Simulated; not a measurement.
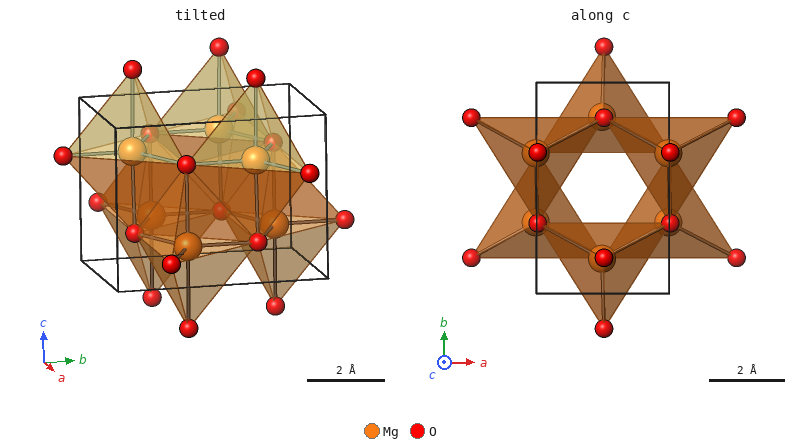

We look at a polyhedral model of the crystal slightly off an axis and along the c axis. Atoms at the boundary of the conventional unit cell (the box) are drawn once for each face, edge or corner they touch. A few atoms beyond the faces are included.

MgO, space group Cc (No. 9), a = 3.59 Å, b = 5.70 Å, c = 4.36 Å, α = 90.00°, β = 92.90°, γ = 90.00°.

Calculation details: DFT PBEsol, scalar-relativistic, plane waves, PAW; cutoff 420 eV, k-points about 0.24 Å⁻¹ apart, Gaussian smearing of 0.02 eV, no spin polarisation.

What is the band gap, if any?

Answer. An insulator at this level, with a gap of 3.14 eV on the k-mesh (the true edges may lie between mesh points, so the gap can be somewhat smaller).

State the hydrostatic pressure.

Answer. The computed pressure is 1.3 GPa (compressed: it would expand). The stress isn't hydrostatic: its largest component is 9.5 GPa in size.

Starting structure: a structure listed in the Materials Project. The cell was then strained or its atoms displaced on purpose. It was run through an electronic-structure code as a DFT input.

At this level of theory the cell isn't at rest (forces up to 1.1 eV/Å), so its distances can differ from those at equilibrium, the more so the softer the solid.

Run time: the PBEsol single point behind this (4 atoms in its input) took 18 s of wall time on one thread (processor not recorded). The program was a development build.
